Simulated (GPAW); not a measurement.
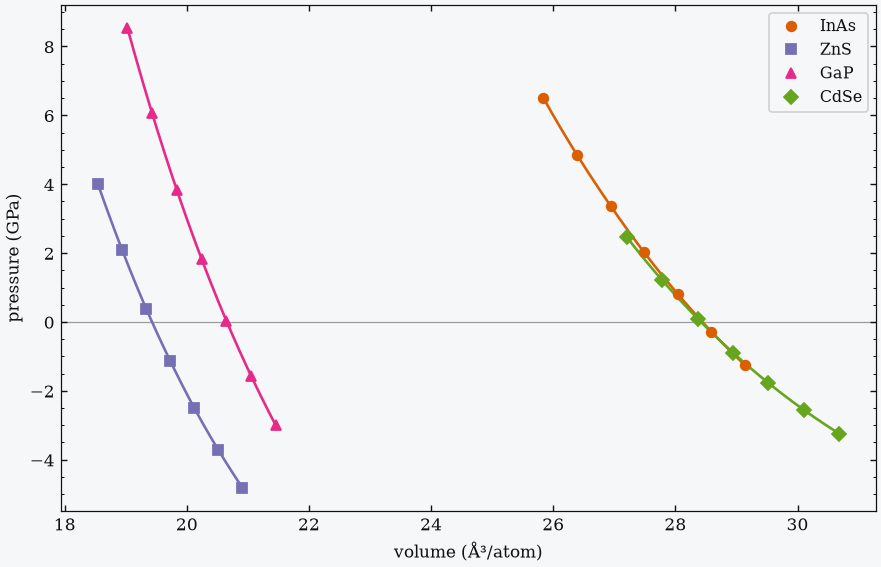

Calculation (GPAW 26.7.0): PAW DFT in plane waves, on a grid or in atomic orbitals, no spin polarisation; energies at scaled volumes of the given cell, shape and fractions fixed, counted from the fit's minimum, third-order Birch-Murnaghan fit. Level: PBE with D3(BJ).

```
       setting                                 value
   occupations                           Fermi–Dirac
smearing width                               0.05 eV
    potentials  GPAW PAW data sets (gpaw data 1.2.1)
   wave cutoff                                600 eV
```

Caption: Pressure against volume, with one curve for each compound, for CdSe, GaP, InAs and ZnS (all in space group F-43m (No. 216)).

Settings that differ: InAs: k mesh 6×6×6; ZnS: k mesh 7×7×7; GaP: k mesh 8×8×8; CdSe: k mesh 6×6×6.

The fitted equilibrium volumes, smallest first, are ZnS 19.445, GaP 20.659, CdSe 28.425, InAs 28.458 Å³/atom. The fitted bulk moduli, smallest first, are CdSe 50.7, InAs 55.1, ZnS 77.0, GaP 86.1 GPa. For InAs, the pressure falls from 6.50 GPa at volume 25.84 Å³/atom to −1.25 GPa at 29.14 Å³/atom, and changes sign near 28.45 Å³/atom. For ZnS, the pressure falls from 4.00 GPa at volume 18.54 Å³/atom to −4.82 GPa at 20.91 Å³/atom, and changes sign near 19.43 Å³/atom. For GaP, the pressure falls from 8.54 GPa at volume 19.03 Å³/atom to −3.00 GPa at 21.45 Å³/atom, and changes sign near 20.66 Å³/atom.

Timing: 4 timed runs behind this (PBE+D3(BJ) equation of state; inputs of 2 atoms) took 50 to 86 s of wall time each, on one thread of various AMD EPYC and Arm Neoverse processors. The hosts were shared, so the times are rough.
